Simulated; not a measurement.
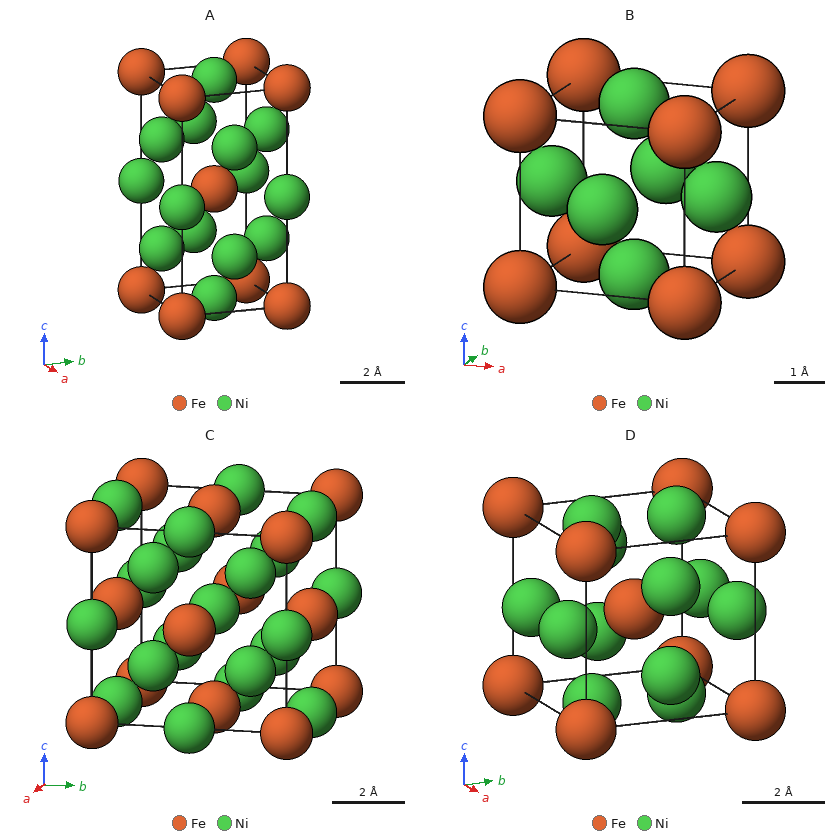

Four structures of FeNi₃, each relaxed to rest (conventional cells in solid outline, small ones repeated, each panel with its own scale). Method: DFT PBE, scalar-relativistic, plane waves, PAW, with collinear spins.

### What are the structures shown?

A: 8 atoms a cell on a body-centred tetragonal lattice, I4/mmm; B: Cu₃Au (L1₂) type, Pm-3m; C: D0₃ (BiF₃ or Fe₃Al type), Fm-3m; D: Cr₃Si (A15) type, Pm-3n.

### Rank them by energy, lowest first.

B, then A (+17 meV/atom), C (+114 meV/atom) and D (+146 meV/atom), energies at zero smearing.

### Collect the results in a table.

| panel | structure | E − E(lowest) (meV/atom) | volume (Å³/atom) | gap (eV) |
| --- | --- | --- | --- | --- |
| B | Pm-3m | 0 | 11.1 | metal |
| A | I4/mmm | 17 | 11.1 | metal |
| C | Fm-3m | 114 | 11.2 | metal |
| D | Pm-3n | 146 | 11.4 | metal |

Some of these may be structure types tried for this composition rather than known phases, and the most stable form need not be among them. Gaps are taken on the k-mesh, the band path or extra points of each run.

Run times: 4 timed runs behind this (PBE cell relaxation; inputs of 4 to 8 atoms) took 63 s to 11 min of wall time each, on one thread of Arm Neoverse V1 or Intel Xeon Platinum 8559C (Emerald Rapids). The hosts were shared, and the program was a development build.
